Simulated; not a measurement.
**Run report: Rh, single-point calculation**

- system: Rh (I4/mmm, 1 atom in the cell)
- method: DFT r2SCAN, scalar-relativistic, plane waves, PAW, no spin polarisation

The structure derives from an entry of the Crystallography Open Database. It belongs to a series of runs on one base structure; here: strain -0.0150 x Voigt [0, 0, 1, 0, 0, 0], atoms carried along. Figures and captions count atoms from 1; the log counts them from 0 in places.

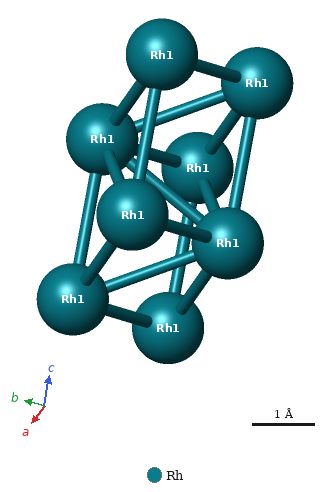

Figure 1. The structure (ball-and-stick view of the reduced cell, seen at an oblique angle; atoms are numbered from 1 in the order of the input). An atom can appear more than once, as a periodic image.

**The input**
```yaml
crystal:
  lattice:
    - [0.0, 1.90155, 1.87302675]
    - [1.90155, 0.0, 1.87302675]
    - [1.90155, 1.90155, 0.0]
  atoms:
    - { symbol: Rh, position: [0.0, 0.0, 0.0] }
basis:
  ecutwfc: 500
kpoints:
  mp_grid: { grid: [22, 22, 22] }
hamiltonian:
  xc: r2scan
scf:
  occupations: { method: gaussian, width: 0.15 }
output:
  forces: true
  stress: true
  eigenvalues: true
  write_density: true
  write_potential: true
  elf: true
  volumetric_format: npy
```

Launched with:
```bash
dft run input.yaml --threads 1 --pin off --max-ram 2560MiB --backend cpu --events-out ev --progress --plain --runs-dir out
```

**Log**
```
Engine: dft, x86_64-unknown-linux-gnu
Pseudopotentials: kind: paw
Pseudopotential: Rh, paw, valence charge 17, recommended cutoff 500 eV (meta_gga), Rh.paw
Functional definition: r2SCAN
  parameter k0 = 0.174
  parameter k1 = 0.065
  parameter a1 = 4.9479
  exchange = r2scan_x(k0 = k0, k1 = k1, a1 = a1)
  correlation = r2scan_c
Crystal: 1 atoms, lattice volume = 13.545 Å³
Basis set: ecut = 500 eV, 331 PW (Γ), exchange–correlation on 80×80×80 points (64 copies of the dense FFT grid, shifted against one another)
Bands: 13, of which v1, the nominal top of the filled ones, is band 9 counted from 1 (8 counted from 0)
Symmetry: 16 space group operations
Space group: I4/mmm (ITA 139), of the structure as read, at distance tolerance 2.4e-5 Å
k-points: 834 of 10648
Non-local potential: Rh, projectors of the file, l = 0: 3, l = 1: 2, l = 2: 2, l = 3: 1
PAW form: soft (Blöchl's): semilocal exchange-correlation on the pseudo side does not see the compensation charge
PAW frozen core: Rh, regenerated for the run's functional (the file was generated under x = pbe(κ = 0.804, μ = 0.2195149727645171), c = pbe(β = 0.06672455060314922))
PAW one-centre angular grid: Rh, 590 points (default); XC on 160 Gauss nodes
Initial density: superposition of atomic densities (neutral atoms: chi_scale 0, normalization atom), corrected by the library's trained network
Initial wavefunctions: pseudopotential atomic-orbital guess
Functional: x = r2scan, c = r2scan; τ floored in thin density (d = 2e-4 eV/Å³)
SCF iter   1: F=—  HF=-6415.264963 eV  |F-HF|=—  |Δ(HF+E_count)|=         —  Δρ=1.03e-2  dr2=3.92e-3  dr2_τ=1.03e-2  ethr=1.77e-3  ⟨swp⟩=5.0  Hψ=61038  notcnv=0
preconditioner: auto → none  [metal: Δε(μ)=0.004 eV  Ē_g=14.841 eV  σ=0.150 eV  W_gap=0.02  n_scr=0 (ndim 8)  ℏωp=30.3 eV  f_vac=0.000  D(μ)=1.26/eV (n_scr^D=14)]
SCF iter   2: F=—  HF=-6415.276434 eV  |F-HF|=—  |Δ(HF+E_count)|=   1.15e-2  Δρ=5.54e-3  dr2=1.24e-3  dr2_τ=1.93e-4  ethr=2.30e-5  ⟨swp⟩=2.1  Hψ=22210  notcnv=0
SCF iter   3: F=—  HF=-6415.276752 eV  |F-HF|=—  |Δ(HF+E_count)|=   3.18e-4  Δρ=8.32e-4  dr2=8.80e-5  dr2_τ=1.04e-5  ethr=7.31e-6  ⟨swp⟩=2.6  Hψ=16852  notcnv=0
SCF iter   4: F=—  HF=-6415.276753 eV  |F-HF|=—  |Δ(HF+E_count)|=   1.46e-6  Δρ=2.81e-4  dr2=4.99e-6  dr2_τ=2.34e-6  ethr=5.18e-7  ⟨swp⟩=2.4  Hψ=15896  notcnv=0
SCF iter   5: F=—  HF=-6415.276755 eV  |F-HF|=—  |Δ(HF+E_count)|=   1.63e-6  Δρ=8.51e-5  dr2=4.79e-7  dr2_τ=7.81e-8  ethr=2.94e-8  ⟨swp⟩=2.8  Hψ=18820  notcnv=0
SCF iter   6: F=-6415.276756 eV  HF=-6415.276756 eV  |F-HF|=5.19e-9  |Δ(HF+E_count)|=   1.01e-6  Δρ=8.45e-6  dr2=2.74e-9  dr2_τ=2.55e-9  ethr=5.88e-10  ⟨swp⟩=10.0  Hψ=75478  notcnv=0
SCF 1 converged in 6 iterations: F = -6415.276756 eV  dr2 = 2.74e-9
  greatest PAW one-centre occupation: 1.000 electrons in one spin orbital (limit 2), on the Rh atom at site 0 (counted from 0), in its partial waves of l = 0
SCF converged after 6 iterations
Free energy (F): -6415.276756 eV
Harris-Foulkes:  -6415.276756 eV  (|F-HF|=5.19e-9)
Internal energy: -6415.262578 eV  (E = F + TS)
E sigma→0 (E₀):  -6415.269667 eV
Entropy (-TS):   -0.014178 eV (-14.178 meV/atom)
Fermi energy:    22.629793 eV
--- Per-component energies (eV) ---
  E_band       = -96.121181
  E_kinetic    = 573.697750
  E_local      = -1545.861252  (includes V_loc(G=0)·N_el)
  E_nonlocal   = 355.338572
  E_hartree    = 544.312422
  E_xc         = -217.028643
  E_vxc        = -314.452475  (∫ρ·V_xc dr)
  E_paw        = -3604.225189  (= ΣΔE_a)
  E_vpaw       = -274.736086  (= ΣTr[D̂ρ^β])
  E_aug_tail   = 0.000651  (compensation charges beyond the density's cutoff)
  E_vtau       = 21.266748  (kinetic-family band-sum trace: ∫τ·v_τ [+ j·A + Jᵃ·Aᵃ] dr)
  E_ewald      = -2521.126929
  E_core_change = -0.369959  (= ΣΔE_core)
  E_smearing   = -0.014178  (= −TS)
  E_closure    = 0.000000  (closes the sum)
  Σ components = -6415.276756   (vs F -6415.276756, Δ=0.00e0)
--- Forces (eV/Å), atoms counted from 1 ---
  atom   1  Rh     0.00000000     0.00000000     0.00000000
  max |Σ_I F_I| component: 1.23e-32 eV/Å
--- Stress (GPa, compression-positive) ---
        2.514552       0.000000       0.000000
        0.000000       2.514552       0.000000
        0.000000       0.000000       6.311057
  P = ⅓ Tr σ = 3.7801 GPa (37.801 kbar)
--- Band table (eV; the first three rows and the last of 834) ---
  k-point 0: bands = ["-58.5536", "-25.1729", "-25.1729", "-25.1639", "14.3762", "19.3390", "19.3390", "19.5081", "21.4359", "21.6395", "39.1023", "44.6532", "44.6532"]
  k-point 1: bands = ["-58.5509", "-25.1878", "-25.1753", "-25.1682", "14.4648", "19.3194", "19.3742", "19.5226", "21.4178", "21.6179", "39.2308", "44.2977", "44.7810"]
  k-point 2: bands = ["-58.5432", "-25.2370", "-25.1826", "-25.1750", "14.7227", "19.2340", "19.4701", "19.5979", "21.3755", "21.5637", "39.5903", "43.2647", "45.1570"]
  k-point 833: bands = ["-58.3739", "-25.9364", "-25.4853", "-25.4853", "15.9475", "16.3229", "23.1547", "23.7193", "23.7193", "26.3903", "36.0086", "36.5186", "36.5186"]
```

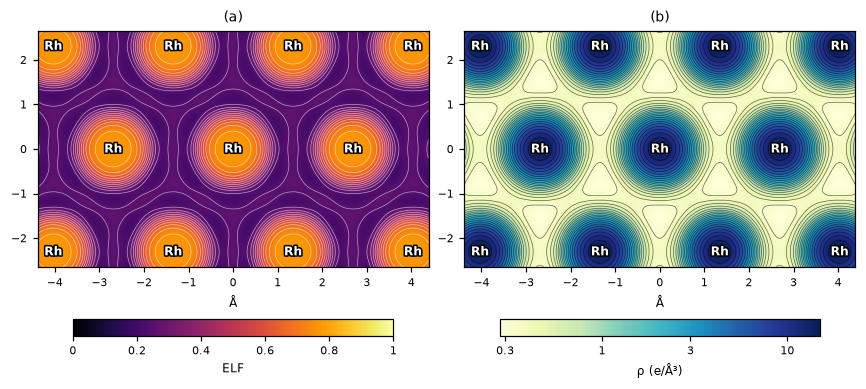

Figure 2. (a) ELF; (b) valence pseudo-density on the (011) plane of the conventional cell. Rh–Rh (2.67 Å): the density is about 0.38 e/Å³ at the midpoint; the ELF is about 0.25 at the midpoint; no localised pair between them. Away from the nuclei the density in this plane falls to 0.28 e/Å³ at its lowest. The strong features right at Rh lie inside the PAW spheres (semicore, d or f shells) and say nothing about bonding. The plotted fields are those of the smooth pseudo-waves, so they aren't physical inside the PAW spheres.

**Results in brief**

| quantity | value |
| --- | --- |
| outcome | converged |
| space group (tolerance 0.01 Å) | I4/mmm (139) |
| electrons treated | 17 |
| free energy | −6415.2768 eV |
| Fermi energy | 22.630 eV |
| gap on the k-point mesh | none (metallic) |
| pressure | 3.78 GPa |
| largest force (length of the vector) | under 0.001 eV/Å |
| hardware | 1 thread of Intel Xeon @ 2.70GHz, 189 GiB of memory available, shared host |
| wall time | 23 s |
| peak memory | 0.48 GiB |
